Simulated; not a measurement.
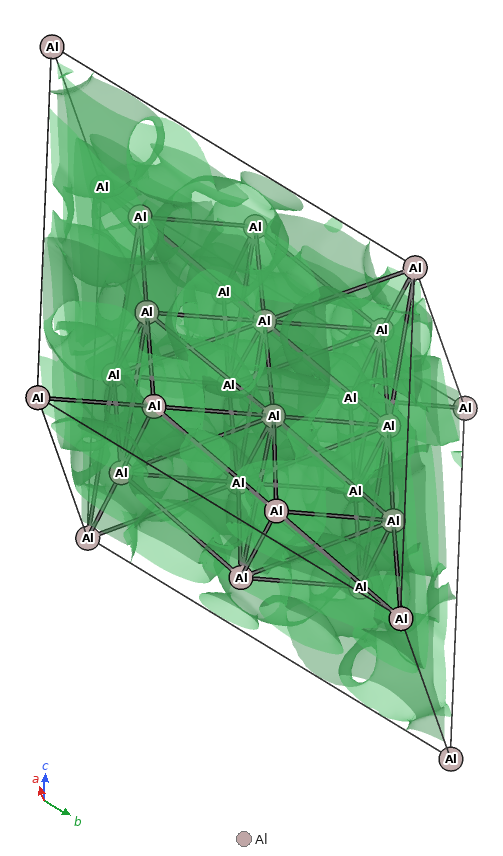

The picture shows: Al (cell with a defect). Isosurface of the electron localisation function at 0.55 (green), seen at an oblique angle. Only the valence region is drawn (cores and ρ < 0.01 e/Å³ removed). Sticks mark near contacts.

Computed without spin polarisation.

Computed with DFT PBEsol, scalar-relativistic, plane waves, PAW.

What do the ELF domains correspond to?

Answer. The ELF exceeds this value in one network that runs through the whole crystal, counted in one cell of 19 atoms. Regions shared between cells count once. There are no localised bonds or lone pairs at this value.

Values along some short contacts:
Al–Al (2.79 Å): the ELF peaks at about 0.75 between the atoms. Al–Al (2.83 Å): the ELF peaks at about 0.65 between the atoms.

Metal or insulator at this level of theory?

Answer. It is gapless in this calculation (a metal or semimetal).

Timing: the PBEsol relaxation behind this (19 atoms in its input) took 15 s on 4 threads of Arm Neoverse V1, with a peak memory of 0.86 GiB. The host was shared, so the time is rough. The program was a development build.
